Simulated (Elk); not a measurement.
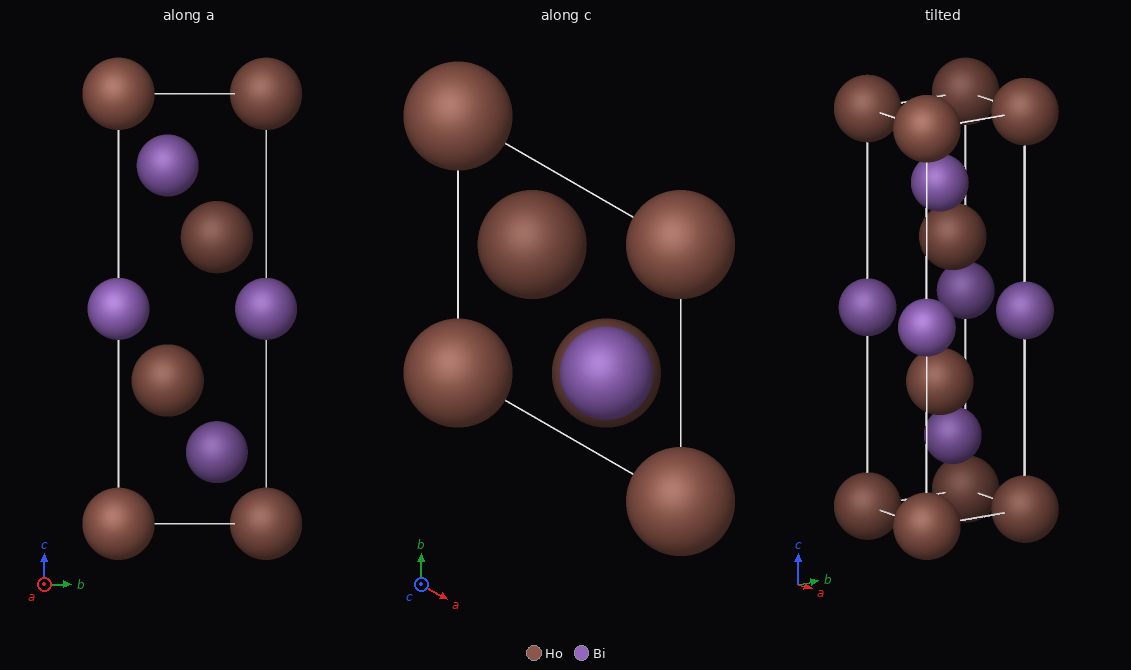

Crystal structure, spheres-only style, seen along the a axis, along the c axis and slightly off an axis. The frame is the conventional unit cell; atoms at its boundary are shown with their periodic copies. Cell: a = 4.360 Å, b = 4.360 Å, c = 11.003 Å, α = 90.00°, β = 90.00°, γ = 120.00°.

The structure is one of HoBi. The lattice is rhombohedral (trigonal R) and the space group R-3m (No. 166). Atoms per cell: 6 (3 Ho, 3 Bi). Ho is linked to six Bi in an octahedral arrangement at about 3.1 Å. The neighbours of Bi are six Ho in an octahedral arrangement at about 3.1 Å.

It goes back to a structure as deposited in the Crystallography Open Database. The cell was then strained or its atoms displaced on purpose. It was set up as input for a calculation with Elk.

Timing: the Elk run behind this (2 atoms in its input) lasted 22 min of wall time on one thread (processor not recorded).
